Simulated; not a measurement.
System: TiAl.

Input file:

```
crystal:
  lattice:
    - [3.1882318877, -0.1678016783, -0.1678016783]
    - [-0.1678016783, 3.1882318877, -0.1678016783]
    - [-0.1678016783, -0.1678016783, 3.1882318877]
  atoms:
    - { symbol: Ti, position: [0.0, 0.0, 0.0] }
    - { symbol: Al, position: [0.5, 0.5, 0.5] }
basis:
  ecutwfc: 500
kpoints:
  mp_grid: { grid: [16, 16, 16] }
hamiltonian:
  xc: r2scan
scf:
  occupations: { method: gaussian, width: 0.15 }
output:
  forces: true
  stress: true
  eigenvalues: true
  write_density: true
  write_potential: true
  elf: true
  volumetric_format: npy
```

Launched as:

```sh
dft run input.yaml --threads 1 --pin off --max-ram 2560MiB --backend cpu --events-out ev --progress --plain --runs-dir out
```

Below, planes, directions and counts refer to the conventional cell (a = 4.75 Å, b = 4.75 Å, c = 4.94 Å, α = 90.00°, β = 90.00°, γ = 120.00°).

Space group R-3m; a cell that goes back to a database of computed crystals (as listed there, or changed since), not necessarily the ambient phase; computed pressure about 3 GPa in this cell; computed without spin polarisation.

Method: DFT r2SCAN, scalar-relativistic, plane waves, PAW.

What can the converged valence pseudo-density and electron localisation function tell about the bonding?

Answer. Ti–Al (2.47 Å): ρ is about 0.31 e/Å³ halfway; the ELF is about 0.35 at the midpoint.

Does the calculation give a band gap?

Answer. It is metallic or semimetallic at this level of theory: no gap opens.

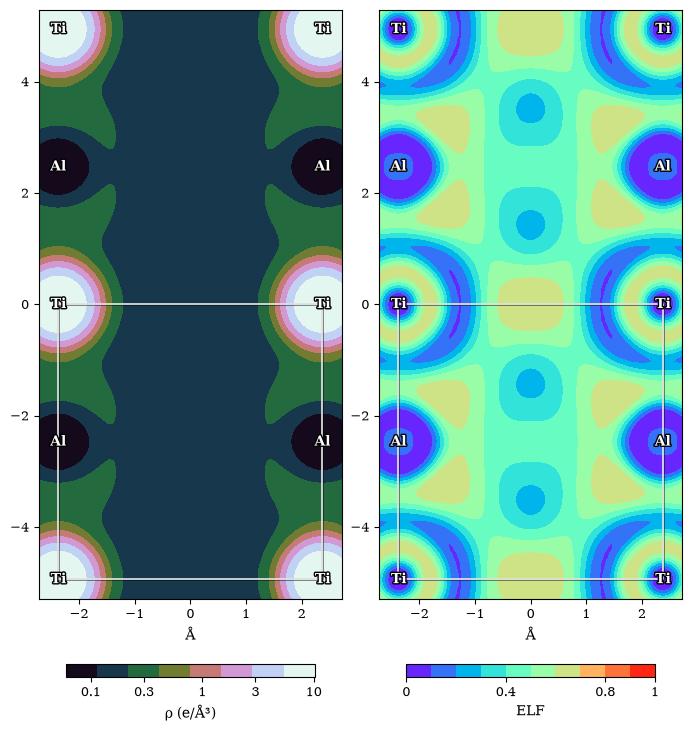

Computed valence pseudo-density and electron localisation function on the (010) plane of the conventional cell, in this order. 

A run of the r2SCAN single point behind this (2 atoms in its input) needed 47 s of wall time on one thread of Intel Xeon at 2.5 GHz (Skylake/Cascade Lake), with a peak memory of 0.53 GiB. The host was shared, and the program was a development build.
